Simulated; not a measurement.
Run report: SrZn15S16, geometry relaxation (part 1 of 3)

- system: SrZn15S16 (defect cell, 32 atoms in the cell)
- method: DFT PBEsol, scalar-relativistic, plane waves, PAW, no spin polarisation

The structure derives from a Materials Project entry. It belongs to a series of runs on one base structure; here: Sr_Zn, charge +0, atoms relaxed at the host's cell.

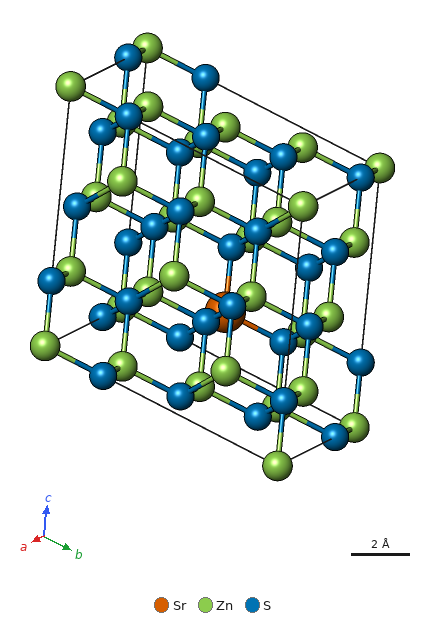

Figure 1. The structure as given in the input (ball-and-stick view of the cell of the calculation, seen slightly off an axis).

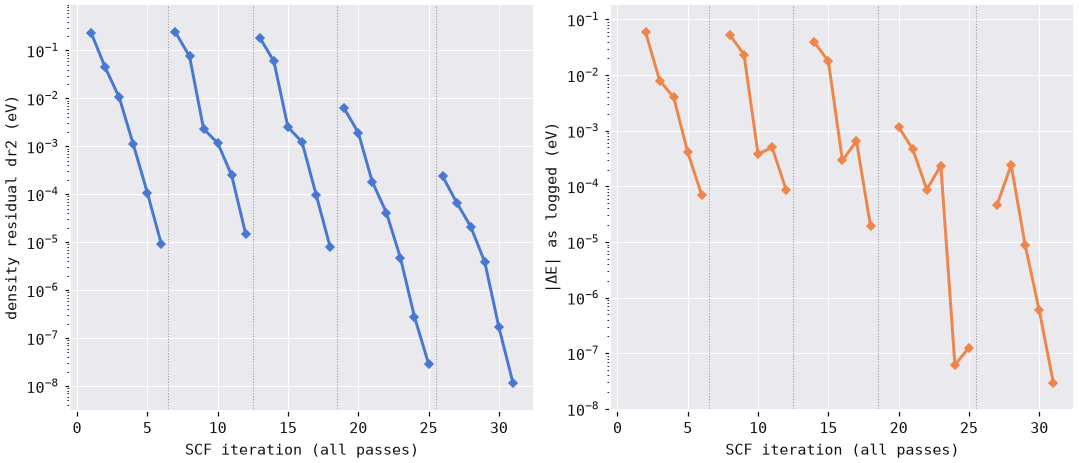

Figure 2. Convergence of the self-consistent field: density residual dr2 and size of the energy change against the SCF iteration. The dotted lines part the SCF passes of the relaxation: geometry steps, rejected trials and re-solves on a re-selected basis. The 5 passes take 6 to 7 iterations each, 31 in all.

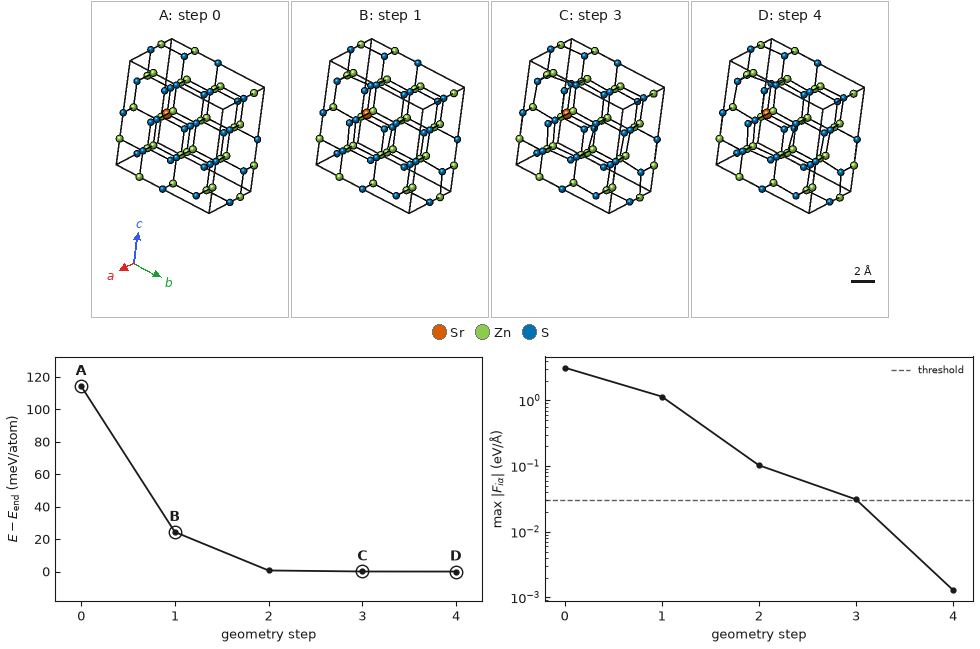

Figure 3. Frames of the relaxation (ball-and-stick view of the cell of the calculation (origin shifted), seen slightly off an axis) above the curves, on which the letters mark them (the first geometry is step 0 here and step 1 in the log).

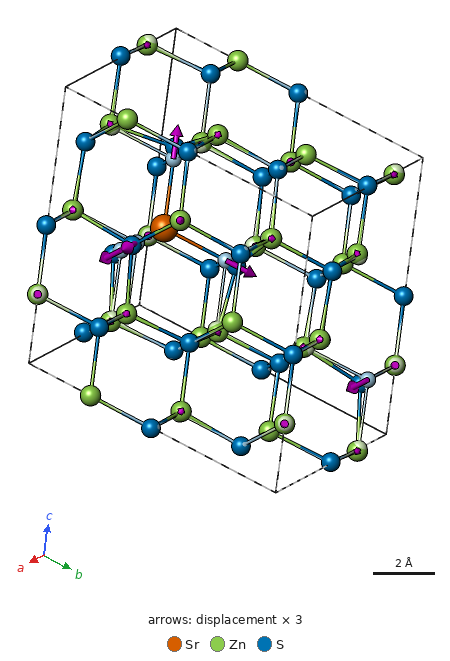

Figure 4. Start (faint) and end (solid) with the displacements as pink arrows, magnified 3 times (ball-and-stick view of the cell of the calculation (origin shifted), seen slightly off an axis). Over 4 geometry steps the energy falls by 114 meV per atom. The largest force component goes from 3.2 to 0.0013 eV/Å. The largest moves, 0.39 Å, are those of S17, S21, S24 and S25. By element the largest moves are S 0.39 Å, Zn 0.09 Å. Sr stays in place. The lattice vectors keep their values. Among the contacts that change: Sr1–S17 2.319 → 2.713 Å, Zn10–S21 2.319 → 2.282 Å, Zn12–S23 2.319 → 2.289 Å, Zn10–S18 2.319 → 2.299 Å. Among the angles that change: S25–Zn11–S26 109.5° → 100.4°, Sr1–S24–Zn2 109.5° → 101.3°, Zn2–S24–Zn8 109.5° → 116.2°. (Atoms are counted from 1 in the order of the input.)

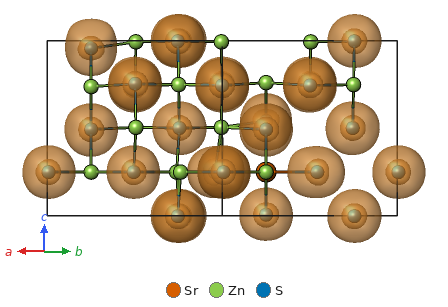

Figure 5. Isosurface of the electron localisation function at 0.7 (orange), seen along [110]. Only the valence region is drawn (cores and ρ < 0.01 e/Å³ removed). Sticks mark near contacts. The outline is the calculation cell. Profiles from the grid: Zn–S (2.28 Å): the ELF is about 0.55 at the midpoint. Sr–S (2.71 Å): the ELF is about 0.25 at the midpoint. The fields are those of the smooth PAW valence density.

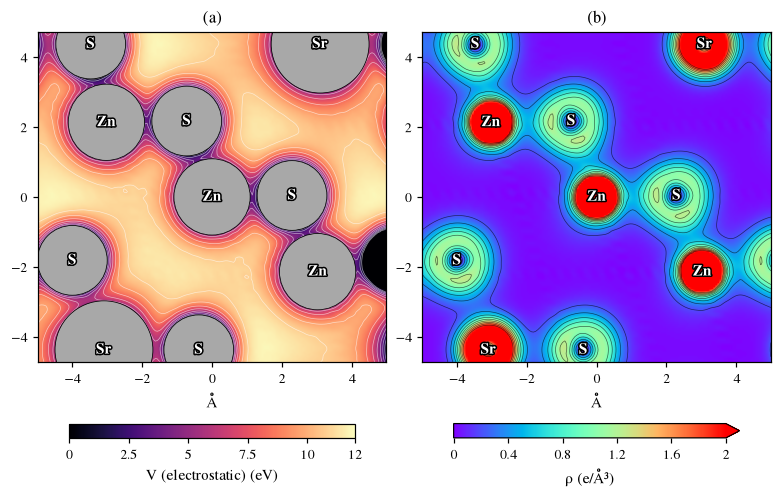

Figure 6. (a) electrostatic potential (local pseudopotential plus Hartree) felt by an electron; (b) valence pseudo-density on the (010) plane of the calculation cell. Grey discs, where drawn, cover atomic cores. Zn–S (2.28 Å): the density is about 0.55 e/Å³ at the midpoint. Sr–S (2.71 Å): ρ at the midpoint is about 0.31 e/Å³. The density dies away to nearly zero in the voids. Outside the cores the potential energy rises away from the atoms and is highest about 2.0 Å from the nearest atoms; outside the discs it spans about 11 eV, and its zero is arbitrary.

The input that produced these results follows, with the program's output.

The input
```yaml
crystal:
  lattice:
    - [-5.3561494797, -5.3561494797, 5.3561494797]
    - [5.3561494797, 5.3561494797, 5.3561494797]
    - [-5.3561494797, 5.3561494797, -5.3561494797]
  atoms:
    - { symbol: Sr, position: [0.25, 0.5, 0.25] }
    - { symbol: Zn, position: [0.5, 0.5, 0.0] }
    - { symbol: Zn, position: [0.25, 0.75, 0.0] }
    - { symbol: Zn, position: [0.75, 0.5, 0.75] }
    - { symbol: Zn, position: [0.5, 0.75, 0.75] }
    - { symbol: Zn, position: [0.25, 0.0, 0.75] }
    - { symbol: Zn, position: [0.0, 0.5, 0.5] }
    - { symbol: Zn, position: [0.75, 0.75, 0.5] }
    - { symbol: Zn, position: [0.5, 0.0, 0.5] }
    - { symbol: Zn, position: [0.25, 0.25, 0.5] }
    - { symbol: Zn, position: [0.0, 0.75, 0.25] }
    - { symbol: Zn, position: [0.75, 0.0, 0.25] }
    - { symbol: Zn, position: [0.5, 0.25, 0.25] }
    - { symbol: Zn, position: [0.0, 0.0, 0.0] }
    - { symbol: Zn, position: [0.75, 0.25, 0.0] }
    - { symbol: Zn, position: [0.0, 0.25, 0.75] }
    - { symbol: S, position: [0.0, 0.25, 0.0] }
    - { symbol: S, position: [0.25, 0.25, 0.75] }
    - { symbol: S, position: [0.0, 0.5, 0.75] }
    - { symbol: S, position: [0.5, 0.25, 0.5] }
    - { symbol: S, position: [0.25, 0.5, 0.5] }
    - { symbol: S, position: [0.0, 0.75, 0.5] }
    - { symbol: S, position: [0.75, 0.25, 0.25] }
    - { symbol: S, position: [0.5, 0.5, 0.25] }
    - { symbol: S, position: [0.25, 0.75, 0.25] }
    - { symbol: S, position: [0.0, 0.0, 0.25] }
    - { symbol: S, position: [0.75, 0.5, 0.0] }
    - { symbol: S, position: [0.5, 0.75, 0.0] }
    - { symbol: S, position: [0.25, 0.0, 0.0] }
    - { symbol: S, position: [0.75, 0.75, 0.75] }
    - { symbol: S, position: [0.5, 0.0, 0.75] }
    - { symbol: S, position: [0.75, 0.0, 0.5] }
  host:
    lattice:
      - [0.0, 2.6780747399, 2.6780747399]
      - [2.6780747399, 0.0, 2.6780747399]
      - [2.6780747399, 2.6780747399, 0.0]
    atoms:
      - { symbol: Zn, position: [0.0, 0.0, 0.0] }
      - { symbol: S, position: [0.25, 0.25, 0.25] }
basis:
  ecutwfc: 420
  xc_grid: 2
kpoints:
  mp_grid: { grid: [2, 2, 2], shift: [0.5, 0.5, 0.5] }
hamiltonian:
  xc: pbesol
scf:
  occupations: { method: gaussian, width: 0.02 }
output:
  forces: true
  stress: false
  eigenvalues: true
  charged_corrections: { defect_position: [0.25, 0.5, 0.25] }
  write_density: true
  write_potential: true
  elf: true
  volumetric_format: npy
relax:
  adjacent_minimum: "off"
  f_tol: 0.03
  max_steps: 40
```

Run as:
```bash
dft run input.yaml --threads 8 --pin off --max-ram 16384MiB --backend cpu --events-out ev --progress --plain --runs-dir out
```

What the program printed
```
Engine: dft, aarch64-unknown-linux-gnu
Pseudopotentials: kind: paw
Pseudopotential: Sr, paw, valence charge 10, recommended cutoff 420 eV (normal), Sr.paw
Pseudopotential: Zn, paw, valence charge 12, recommended cutoff 420 eV (normal), Zn.paw
Pseudopotential: S, paw, valence charge 6, recommended cutoff 420 eV (normal), S.paw
Functional definition: PBEsol
  exchange = pbesol_x
  correlation = pbesol_c
Crystal: 32 atoms, lattice volume = 614.636 Å³
Basis set: ecut = 420 eV, 12017 PW (Γ), exchange–correlation on 128×128×128 points (8 copies of the dense FFT grid, shifted against one another)
Bands: 175, of which v1, the nominal top of the filled ones, is band 143 counted from 1 (142 counted from 0)
Symmetry: 24 space group operations
Space group: I-43m (ITA 217), of the structure as read, at distance tolerance 8.5e-5 Å
k-points: 2 of 8 (time reversal used)
Non-local potential: Sr, projectors of the file, l = 0: 3, l = 1: 2, l = 2: 2
Non-local potential: Zn, projectors of the file, l = 0: 2, l = 1: 2, l = 2: 3, l = 3: 1
Non-local potential: S, projectors of the file, l = 0: 2, l = 1: 2, l = 2: 2
PAW form: soft (Blöchl's): semilocal exchange-correlation on the pseudo side does not see the compensation charge
PAW frozen core: Sr, regenerated for the run's functional, and the local potential with it (the file was generated under x = pbe(κ = 0.804, μ = 0.2195149727645171), c = pbe(β = 0.06672455060314922))
PAW frozen core: Zn, regenerated for the run's functional, and the local potential with it (the file was generated under x = pbe(κ = 0.804, μ = 0.2195149727645171), c = pbe(β = 0.06672455060314922))
PAW frozen core: S, regenerated for the run's functional, and the local potential with it (the file was generated under x = pbe(κ = 0.804, μ = 0.2195149727645171), c = pbe(β = 0.06672455060314922))
PAW one-centre angular grid: Sr, 110 points (default); XC on 64 Gauss nodes
PAW one-centre angular grid: Zn, 590 points (default); XC on 64 Gauss nodes
PAW one-centre angular grid: S, 110 points (default); XC on 64 Gauss nodes
Initial density: superposition of atomic densities (neutral atoms: chi_scale 0, normalization atom), corrected by the library's trained network
Initial wavefunctions: pseudopotential atomic-orbital guess
Functional: x = pbesol(κ = 0.804, μ = 0.12345679012345678), c = pbesol(β = 0.046)
SCF iter   1: F=—  HF=-66887.748867 eV  |F-HF|=—  |Δ(HF+E_count)|=         —  Δρ=5.78e-3  dr2=2.36e-1  ethr=1.77e-3  ⟨swp⟩=7.0  Hψ=1606  notcnv=0  defer=15
preconditioner: auto → Resta (q_TF=auto, 2.402 Å⁻¹)  ε∞=6.5  [insulator: Δε(μ)=3.565 eV  Ē_g=10.742 eV  σ=0.020 eV  W_gap=1.00  n_scr=140 (ndim 8)  ℏωp=25.2 eV  f_vac=0.019  D(μ)=0.00/eV (n_scr^D=0)  ε∞_Penn≈6.5]
SCF iter   2: F=—  HF=-66887.690006 eV  |F-HF|=—  |Δ(HF+E_count)|=   5.89e-2  Δρ=2.07e-3  dr2=4.43e-2  ethr=8.26e-5  ⟨swp⟩=3.0  Hψ=687  notcnv=0  defer=50
SCF iter   3: F=—  HF=-66887.682024 eV  |F-HF|=—  |Δ(HF+E_count)|=   7.98e-3  Δρ=1.57e-3  dr2=1.05e-2  ethr=1.55e-5  ⟨swp⟩=2.0  Hψ=587  notcnv=0  defer=50
SCF iter   4: F=—  HF=-66887.678044 eV  |F-HF|=—  |Δ(HF+E_count)|=   3.98e-3  Δρ=4.05e-4  dr2=1.10e-3  ethr=3.68e-6  ⟨swp⟩=2.0  Hψ=533  notcnv=0  defer=50
SCF iter   5: F=—  HF=-66887.678450 eV  |F-HF|=—  |Δ(HF+E_count)|=   4.06e-4  Δρ=1.08e-4  dr2=1.08e-4  ethr=3.84e-7  ⟨swp⟩=2.0  Hψ=584  notcnv=0  defer=50
SCF iter   6: F=-66887.678528 eV  HF=-66887.678519 eV  |F-HF|=9.30e-6  |Δ(HF+E_count)|=   6.91e-5  Δρ=4.29e-5  dr2=9.02e-6  ethr=7.87e-9  ⟨swp⟩=18.0  Hψ=3726  notcnv=0
SCF 1 converged in 6 iterations: F = -66887.678528 eV  dr2 = 9.02e-6
  greatest PAW one-centre occupation: 0.989 electrons in one spin orbital (limit 2), on the Sr atom at site 0 (counted from 0), in its partial waves of l = 0
relax step   1: F+E_penalty+E_count = -66887.67852848 eV  Δ(F+E_penalty+E_count) = +0.000e0 eV  max|allowed force component| = 3.161e0 eV/Å  Δτ_max = 0.0000 Å  (6 SCF iters, dr2 threshold 2.25e-5 eV, accepted)
Initial density: handed on by an earlier stage of this run
Initial wavefunctions: those handed on with the density
iter 1 solved again at ethr=8.46e-5 eV; its pass at ethr=3.10e-3 eV (dr2=2.42e-1 eV) is discarded
SCF iter   1: F=—  HF=-66890.633749 eV  |F-HF|=—  |Δ(HF+E_count)|=         —  Δρ=5.30e-3  dr2=2.40e-1  ethr=8.46e-5  ⟨swp⟩=2.0  Hψ=1248  notcnv=0  defer=52
preconditioner: auto → Resta (q_TF=auto, 2.402 Å⁻¹)  ε∞=6.4  [insulator: Δε(μ)=3.675 eV  Ē_g=10.833 eV  σ=0.020 eV  W_gap=1.00  n_scr=140 (ndim 8)  ℏωp=25.2 eV  f_vac=0.015  D(μ)=0.00/eV (n_scr^D=0)  ε∞_Penn≈6.4]
SCF iter   2: F=—  HF=-66890.581126 eV  |F-HF|=—  |Δ(HF+E_count)|=   5.26e-2  Δρ=2.88e-3  dr2=7.56e-2  ethr=8.41e-5  ⟨swp⟩=2.5  Hψ=378  notcnv=0  defer=52
SCF iter   3: F=—  HF=-66890.557718 eV  |F-HF|=—  |Δ(HF+E_count)|=   2.34e-2  Δρ=6.77e-4  dr2=2.31e-3  ethr=2.64e-5  ⟨swp⟩=3.0  Hψ=632  notcnv=0  defer=52
SCF iter   4: F=—  HF=-66890.557338 eV  |F-HF|=—  |Δ(HF+E_count)|=   3.79e-4  Δρ=5.33e-4  dr2=1.18e-3  ethr=8.06e-7  ⟨swp⟩=2.0  Hψ=576  notcnv=0  defer=52
SCF iter   5: F=—  HF=-66890.556836 eV  |F-HF|=—  |Δ(HF+E_count)|=   5.02e-4  Δρ=2.24e-4  dr2=2.47e-4  ethr=4.11e-7  ⟨swp⟩=2.0  Hψ=496  notcnv=0  defer=52
SCF iter   6: F=-66890.556735 eV  HF=-66890.556750 eV  |F-HF|=1.48e-5  |Δ(HF+E_count)|=   8.60e-5  Δρ=5.30e-5  dr2=1.46e-5  ethr=3.50e-8  ⟨swp⟩=16.5  Hψ=3800  notcnv=0
SCF 2 converged in 6 iterations: F = -66890.556735 eV  dr2 = 1.46e-5
  greatest PAW one-centre occupation: 0.988 electrons in one spin orbital (limit 2), on the Sr atom at site 0 (counted from 0), in its partial waves of l = 0
relax step   2: F+E_penalty+E_count = -66890.55673530 eV  Δ(F+E_penalty+E_count) = -2.878e0 eV  max|allowed force component| = 1.147e0 eV/Å  Δτ_max = 0.1975 Å  (6 SCF iters, dr2 threshold 1.00e-4 eV, accepted)
```

Run time: the PBEsol relaxation behind this (32 atoms in its input) took 33 s on 8 threads of Arm Neoverse V2, with a peak memory of 1.4 GiB. The machine was shared with other jobs. The program was a development build.
